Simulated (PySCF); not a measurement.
## What a change does: single-point calculation on Cs

System: Cs (Im-3m, 1 atom in the cell).
Method of the first run: Kohn-Sham DFT of a periodic cell in Gaussian orbitals, PBE, DZVP-MOLOPT-SR/GTH-PBE, no spin polarisation (PySCF 2.14.0).

The structure derives from a Materials Project entry. Its volume is 0.94 times that of the source entry. Text and figures count atoms from 1; the logs count them from 0 in places.

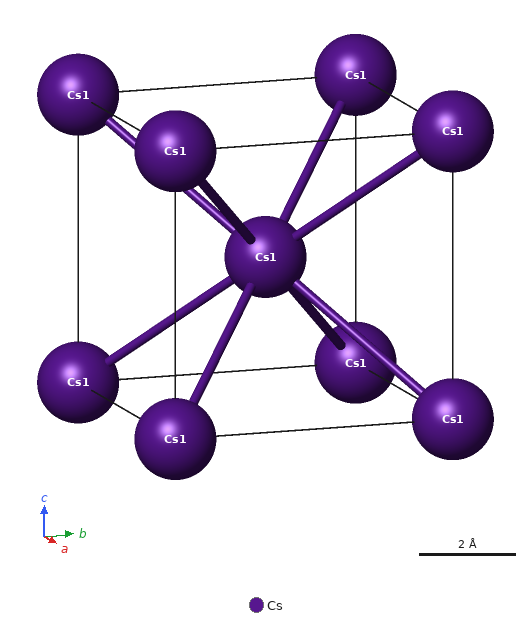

The structure (ball-and-stick view of the cell 2 times as large as that of the calculation, set on its symmetry axes, seen slightly off an axis; atoms are numbered from 1 in the order of the input). Near neighbours in the crystal (not all of them lie inside the picture): Cs has 8 Cs at 5.31 Å.

**The input, the first run**
```python
import json
import numpy as np
from pyscf.pbc import gto, scf, dft, df

cell = gto.Cell()
cell.a = '''
 -3.0646009157    3.0646009157    3.0646009157
  3.0646009157   -3.0646009157    3.0646009157
  3.0646009157    3.0646009157   -3.0646009157'''
cell.atom = '''
Cs   0.0000000000    0.0000000000    0.0000000000'''
cell.unit = 'A'
cell.basis = 'DZVP-MOLOPT-SR-GTH-q9'
cell.pseudo = 'GTH-PBE-q9'
cell.ke_cutoff = 50  # hartree
cell.exp_to_discard = 0.02
cell.precision = 1e-08
cell.space_group_symmetry = True
cell.symmorphic = False
cell.max_memory = 2940  # MB
cell.verbose = 4
cell.build()

res = {}
kpts = cell.make_kpts([6, 6, 6], space_group_symmetry=True, time_reversal_symmetry=True)
cell.space_group_symmetry = False  # the mesh holds the operations; no search on the supercells of the integral code
mf = dft.KRKS(cell, kpts, xc='pbe')
mf = mf.multigrid_numint()
mf = mf.smearing(sigma=0.00183747, method='fermi')  # hartree
mf.conv_tol = 1e-07
mf.max_cycle = 60

mf.kernel()
res.update(converged=bool(mf.converged), e_tot=mf.e_tot, nelec=cell.nelectron, nao=cell.nao, mesh=list(map(int, cell.mesh)), a=cell.lattice_vectors().tolist(), coords=cell.atom_coords().tolist(),
           mo_energy=[np.real(x).tolist() for x in mf.mo_energy], mo_occ=[np.real(x).tolist() for x in mf.mo_occ])
res.update(e_free=mf.e_free, e_zero=mf.e_zero)
res.update(kpts=kpts.kpts_scaled_ibz.tolist(), weights=kpts.weights_ibz.tolist())
res['parts'] = {k: float(np.real(v)) for k, v in mf.scf_summary.items() if np.isscalar(v)}
json.dump(res, open('results.json', 'w'))
if not mf.converged:
    raise SystemExit('SCF not converged')

print('levels (eV)')
for i, kp in enumerate(res['kpts'][:40]):
    print('k %7.4f %7.4f %7.4f  ' % tuple(kp), ' '.join('%.3f' % (x * 27.211386) for x in res['mo_energy'][i][:10]))

mf = mf.to_khf()  # unfold to the whole mesh
kpts = mf.kpts
# Mulliken populations
dm, s = np.asarray(mf.make_rdm1()), np.asarray(mf.get_ovlp())
sites = cell.aoslice_by_atom()[:, 2:]
tot = np.einsum('kij,kji->i', dm, s).real / len(kpts)
res['mulliken'] = [cell.atom_charge(i) - tot[a0:a1].sum() for i, (a0, a1) in enumerate(sites)]
print('Mulliken charges', np.round(res['mulliken'], 5))
res['done'] = True
json.dump(res, open('results.json', 'w'))
```

Command:
```bash
OMP_NUM_THREADS=2 python -u run.py > log
```

Hardware: 2 threads of Intel Xeon @ 2.50GHz (Skylake/Cascade Lake), 189 GiB of memory available, shared host.

**Output, shortened to warnings, some set-up lines, iterations and results (the first run)**
```
k-points in IBZ                         weights
[...]
cycle= 1 E= -20.1345009519087  delta_E= -0.323  |g|= 0.0922  |ddm|=  5.6
cycle= 2 E= -20.1351525719555  delta_E= -0.000652  |g|= 0.0256  |ddm|= 1.81
cycle= 3 E= -20.1352048745939  delta_E= -5.23e-05  |g|= 7.99e-05  |ddm|= 0.391
cycle= 4 E= -20.1352048807352  delta_E= -6.14e-09  |g|= 1.24e-06  |ddm|= 0.00138
    sigma = 0.00183747  Optimized mu = 0.0875648594384  entropy = 0.32523424303
nelec by numeric integration = 8.999999999999769
    Total E(T) = -20.1352048811286  Free energy = -20.1358024892932  E0 = -20.1355036852109
Extra cycle  E= -20.1352048811286  delta_E= -3.93e-10  |g|= 2.3e-07  |ddm|= 1.58e-05
converged SCF energy = -20.1352048811286
levels (eV)
k  0.0000  0.0000  0.0000   -21.604 -8.379 -8.379 -8.379 0.638 6.819 6.819 6.819 7.239 7.239
k  0.5000  0.5000  0.0000   -21.597 -8.514 -8.424 -8.378 2.557 3.174 7.051 7.197 7.204 7.435
k  0.5000  0.5000  0.5000   -21.592 -8.476 -8.476 -8.476 5.355 5.355 5.355 7.348 7.348 7.348
k  0.6667  0.3333 -0.0000   -21.599 -8.481 -8.413 -8.378 1.737 4.126 6.383 6.740 7.206 7.336
k  0.6667  0.5000  0.5000   -21.593 -8.486 -8.463 -8.452 3.677 3.866 5.057 7.370 7.427 7.621
k  0.6667  0.6667  0.3333   -21.595 -8.468 -8.451 -8.451 2.635 4.918 4.918 6.549 7.181 8.570
k  0.6667  0.6667  0.6667   -21.596 -8.472 -8.472 -8.395 3.246 3.246 3.415 6.088 7.178 7.178
k  0.8333  0.1667  0.0000   -21.602 -8.413 -8.390 -8.379 0.939 5.723 5.957 6.940 6.980 7.238
k  0.8333  0.5000  0.3333   -21.595 -8.488 -8.458 -8.413 2.837 3.706 4.250 7.304 7.514 7.623
k  0.8333  0.5000  0.5000   -21.596 -8.505 -8.437 -8.403 2.830 3.183 5.104 6.225 7.413 7.537
k  0.8333  0.6667  0.3333   -21.598 -8.475 -8.425 -8.405 1.988 4.158 5.030 6.907 7.152 7.481
k  0.8333  0.6667  0.5000   -21.597 -8.497 -8.431 -8.389 2.395 3.451 4.481 6.603 7.174 7.242
k  0.8333  0.8333  0.1667   -21.601 -8.420 -8.402 -8.402 1.228 5.133 5.133 6.915 7.140 7.676
k  0.8333  0.8333  0.3333   -21.600 -8.459 -8.404 -8.386 1.491 4.282 5.370 6.290 7.098 7.197
k  0.8333  0.8333  0.6667   -21.597 -8.480 -8.440 -8.412 2.989 3.197 3.628 5.275 7.039 7.080
k  0.8333  0.8333  0.8333   -21.598 -8.486 -8.409 -8.409 2.208 3.758 3.758 6.080 7.059 7.059
Mulliken charges [-0.]
```

The input of the second run differs as follows (lines with − go, lines with + come):
```diff
- -3.0646009157    3.0646009157    3.0646009157
-  3.0646009157   -3.0646009157    3.0646009157
-  3.0646009157    3.0646009157   -3.0646009157'''
+ -3.1491839769    3.1491839769    3.1491839769
+  3.1491839769   -3.1491839769    3.1491839769
+  3.1491839769    3.1491839769   -3.1491839769'''
```

What does this change do to the results?

With the same functional and potentials, the second run lies 3.8 meV per atom lower. The volume per atom goes from 115.13 to 124.93 Å³. The number of SCF iterations is the same.

**Output, shortened to warnings, some set-up lines, iterations and results (the second run)**
```
k-points in IBZ                         weights
[...]
cycle= 1 E= -20.1346523226463  delta_E= -0.335  |g|= 0.0928  |ddm|= 5.52
cycle= 2 E= -20.1353027547423  delta_E= -0.00065  |g|= 0.0245  |ddm|= 1.49
cycle= 3 E= -20.1353511343329  delta_E= -4.84e-05  |g|= 7.71e-05  |ddm|= 0.312
cycle= 4 E= -20.1353511417803  delta_E= -7.45e-09  |g|= 2.5e-06  |ddm|= 0.00129
    sigma = 0.00183747  Optimized mu = 0.0748822388421  entropy = 0.320775753887
nelec by numeric integration = 9.000000000000364
    Total E(T) = -20.1353511422223  Free energy = -20.1359405580468  E0 = -20.1356458501346
Extra cycle  E= -20.1353511422223  delta_E= -4.42e-10  |g|= 4.79e-07  |ddm|= 2.73e-05
converged SCF energy = -20.1353511422223
levels (eV)
k  0.0000  0.0000  0.0000   -22.000 -8.784 -8.784 -8.784 0.375 6.621 6.621 6.621 6.867 6.867
k  0.5000  0.5000  0.0000   -21.996 -8.885 -8.818 -8.783 2.259 2.754 6.631 6.660 6.812 6.931
k  0.5000  0.5000  0.5000   -21.992 -8.857 -8.857 -8.857 4.806 4.806 4.806 6.419 6.875 6.875
k  0.6667  0.3333 -0.0000   -21.997 -8.860 -8.809 -8.783 1.411 3.777 5.912 6.353 6.849 7.214
k  0.6667  0.5000  0.5000   -21.993 -8.864 -8.848 -8.839 3.336 3.473 4.594 6.621 6.889 7.196
k  0.6667  0.6667  0.3333   -21.994 -8.850 -8.838 -8.838 2.274 4.487 4.487 5.932 6.774 7.937
k  0.6667  0.6667  0.6667   -21.995 -8.854 -8.854 -8.796 2.883 2.883 3.077 5.573 6.791 6.791
k  0.8333  0.1667  0.0000   -21.999 -8.809 -8.792 -8.784 0.654 5.337 5.612 6.582 6.808 6.892
k  0.8333  0.5000  0.3333   -21.994 -8.866 -8.843 -8.810 2.474 3.380 3.855 6.883 7.072 7.137
k  0.8333  0.5000  0.5000   -21.995 -8.878 -8.828 -8.802 2.503 2.796 4.776 5.781 6.917 7.131
k  0.8333  0.6667  0.3333   -21.996 -8.856 -8.819 -8.803 1.644 3.826 4.685 6.402 6.785 7.165
k  0.8333  0.6667  0.5000   -21.996 -8.872 -8.823 -8.791 2.050 3.098 4.155 6.084 6.783 6.837
k  0.8333  0.8333  0.1667   -21.998 -8.814 -8.801 -8.801 0.922 4.808 4.808 6.646 6.749 7.359
k  0.8333  0.8333  0.3333   -21.997 -8.844 -8.803 -8.789 1.172 3.988 5.014 5.863 6.723 6.865
k  0.8333  0.8333  0.6667   -21.996 -8.859 -8.829 -8.808 2.646 2.815 3.306 4.685 6.646 6.687
k  0.8333  0.8333  0.8333   -21.996 -8.864 -8.806 -8.806 1.853 3.443 3.443 5.402 6.679 6.679
Mulliken charges [0.]
```

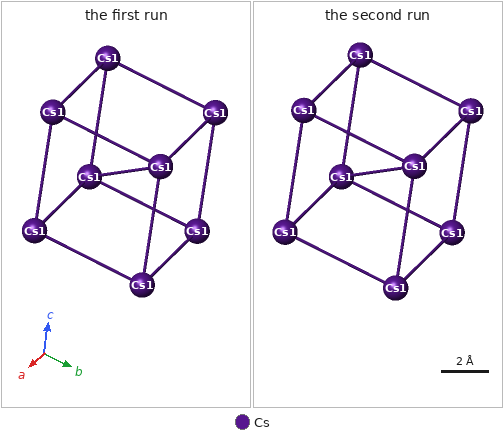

The two input geometries at one scale (ball-and-stick view of the cell of the calculation, seen at an oblique angle). No atom moves by more than 0.005 Å relative to the cell. Cell: a = b = c 5.308 → 5.455 Å (+2.8 %). Volume +8.5 %. Among the contacts that change: Cs1–Cs1 5.308 → 5.455 Å.

**The two runs side by side**

```csv
quantity,the first run,the second run
outcome,converged,converged
free energy per atom (eV),−547.9231,−547.9269
"energy per atom, smearing taken to zero (eV)",−547.9150,−547.9188
gap on the mesh (eV),0.00,0.00
volume per atom (Å³),115.13,124.93
SCF iterations,4,4
irreducible k-points,16,16
basis functions,14,14
wall time (shared host),2.5 min,2.2 min
```
